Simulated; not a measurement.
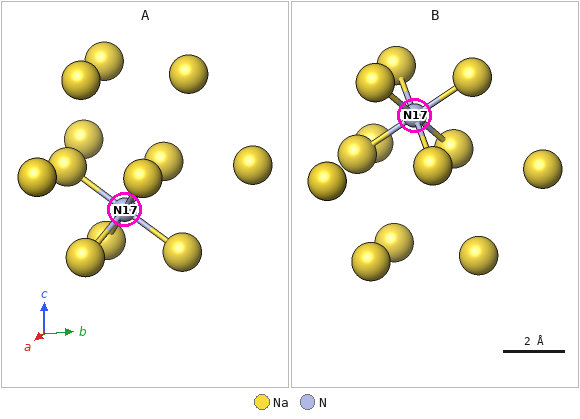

The two relaxed end points of a path for a defect cell of composition Na₁₆N (17 atoms in the cell). The picture is a ball-and-stick view of the atoms within 5.2 Å of the middle of the path, seen slightly off an axis. The moving atom is ringed, with any periodic copies. Bonds to atoms that aren't drawn are left out.

The calculation used DFT PBE, scalar-relativistic, plane waves, PAW.

The input:
```yaml
crystal:
  lattice:
    - [-7.5054748104, 0.0, 0.0]
    - [3.7527374052, -6.4999318533, 0.0]
    - [0.0, 0.0, 12.1426246058]
  atoms:
    - { symbol: Na, position: [0.5002663956, 0.5001061205, 0.0007123108] }
    - { symbol: Na, position: [0.5000454094, 1.000087114, -0.0190297271] }
    - { symbol: Na, position: [0.9998952648, 0.5000889902, 0.0007008365] }
    - { symbol: Na, position: [0.999804021, 0.9995702527, 0.0007823101] }
    - { symbol: Na, position: [0.3333135297, 0.1667059831, 0.2500084533] }
    - { symbol: Na, position: [0.3332966309, 0.6665227773, 0.2499492524] }
    - { symbol: Na, position: [0.8334728193, 0.1667107239, 0.2499915467] }
    - { symbol: Na, position: [0.8333531369, 0.6666273503, 0.2419343957] }
    - { symbol: Na, position: [0.53365198, 0.5168195096, 0.5082386377] }
    - { symbol: Na, position: [0.5000254987, -6.03514e-05, 0.4932495099] }
    - { symbol: Na, position: [0.9832057892, 0.5168423689, 0.508251735] }
    - { symbol: Na, position: [0.9832960732, -0.033468398, 0.5082611559] }
    - { symbol: Na, position: [0.1665461702, 0.333014271, 0.7555574725] }
    - { symbol: Na, position: [0.1316450499, 0.8157556504, 0.7325966494] }
    - { symbol: Na, position: [0.684307132, 0.3686010056, 0.732587714] }
    - { symbol: Na, position: [0.6840920755, 0.8157859072, 0.7325836509] }
    - { symbol: "N", position: [0.8334166428, 0.666844717, 0.6198212675] }
basis:
  ecutwfc: 420
  xc_grid: 2
kpoints:
  mp_grid: { grid: [4, 4, 2], shift: [0.0, 0.0, 0.0] }
hamiltonian:
  xc: pbe
scf:
  occupations: { method: gaussian, width: 0.1 }
output:
  forces: true
neb:
  images: 5
  f_tol: 0.05
  max_iterations: 70
  order_check: false
  final_atoms:
    - { symbol: Na, position: [0.53365198, 0.5168195096, -0.0082386377] }
    - { symbol: Na, position: [0.5000254987, 0.9999396486, 0.0067504901] }
    - { symbol: Na, position: [0.9832057892, 0.5168423689, -0.008251735] }
    - { symbol: Na, position: [0.9832960732, 0.966531602, -0.0082611559] }
    - { symbol: Na, position: [0.3333135297, 0.1667059831, 0.2499915467] }
    - { symbol: Na, position: [0.3332966309, 0.6665227773, 0.2500507476] }
    - { symbol: Na, position: [0.8334728193, 0.1667107239, 0.2500084533] }
    - { symbol: Na, position: [0.8333531369, 0.6666273503, 0.2580656043] }
    - { symbol: Na, position: [0.5002663956, 0.5001061205, 0.4992876892] }
    - { symbol: Na, position: [0.5000454094, 8.7114e-05, 0.5190297271] }
    - { symbol: Na, position: [0.9998952648, 0.5000889902, 0.4992991635] }
    - { symbol: Na, position: [0.999804021, -0.0004297473, 0.4992176899] }
    - { symbol: Na, position: [0.1665461702, 0.333014271, 0.7444425275] }
    - { symbol: Na, position: [0.1316450499, 0.8157556504, 0.7674033506] }
    - { symbol: Na, position: [0.684307132, 0.3686010056, 0.767412286] }
    - { symbol: Na, position: [0.6840920755, 0.8157859072, 0.7674163491] }
    - { symbol: "N", position: [0.8334166428, 0.666844717, 0.8801787325] }
```

Run as
```bash
dft run input.yaml --threads 4 --pin off --max-ram 8192MiB --backend cpu --events-out ev --progress --plain --runs-dir out
```

**Predict the minimum-energy path and its barrier.**

The two ends have the same energy, and the highest point, image 3, lies 1.12 eV above the start. The N atom travels furthest, 3.16 Å from end to end, along +c, on a straight line. At the highest image its nearest neighbour (Na) is 2.27 Å away, against 2.37 Å at the start, and the surrounding atoms stand up to 0.33 Å off the mean of their end positions. The band is converged.

Energies of the converged images:

```
image  path (Å)  E (eV)
    0      0.00   0.000
    1      0.69   0.128
    2      1.38   0.688
    3      2.08   1.116
    4      2.77   0.688
    5      3.46   0.128
    6      4.15   0.000
```

The geometry at the top of the path:

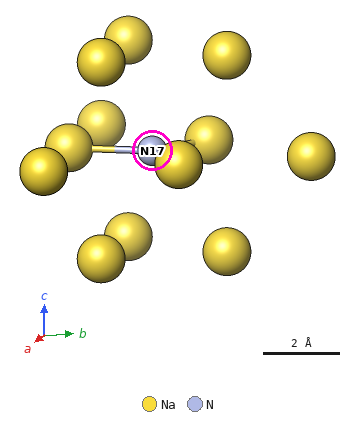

Limits of the set-up: the cell has an odd number of electrons but was run without spin polarisation; the periodic images lie only 7.5 Å apart, so the values are limited by the cell's size.

Run time: the PBE path search behind this (17 atoms in its input) took 15 min of wall time on 4 threads of Arm Neoverse V1, with a peak memory of 4.7 GiB. The host was shared, and the program was a development build.
